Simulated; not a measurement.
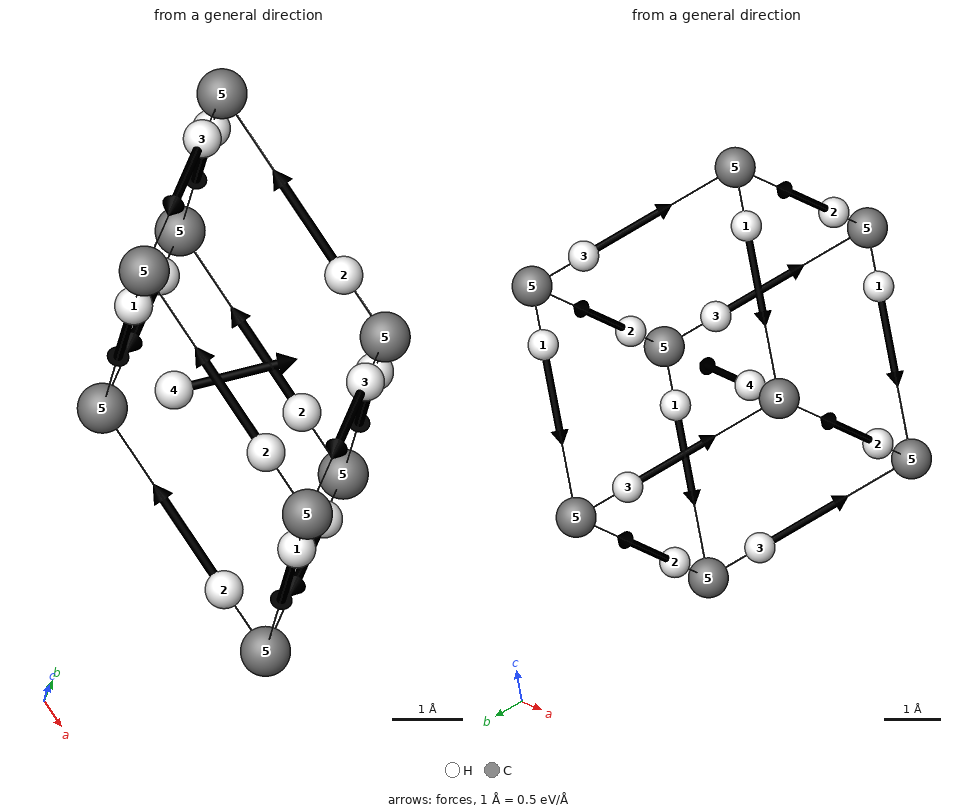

The figure gives a spheres-only picture of the atoms, viewed from two general directions. The simulation cell is drawn as a box. The arrows are the computed forces on the atoms.

System: H$_{4}$C. Method used: DFT PBE+D3(BJ), scalar-relativistic, plane waves, PAW. It ran with a plane-wave cutoff of 420 eV, the zone sampled with 6×6×6 points, Gaussian smearing of 0.05 eV, no spin polarisation.

**Judging by the arrows, is the geometry relaxed?**

No. The atoms still feel forces of up to about 0.79 eV/Å, far above a usual threshold of 0.01 to 0.03 eV/Å.

**Find the atom with the largest force.**

All H atoms, about 0.79 eV/Å.

Starting structure: a structure listed in the Materials Project. The cell was then strained or its atoms displaced on purpose. The program was used for an electronic-structure calculation on it.

Cost: the PBE+D3(BJ) single point behind this (5 atoms in its input) needed 1.1 s of wall time on one thread (processor not recorded). The program was a development build.
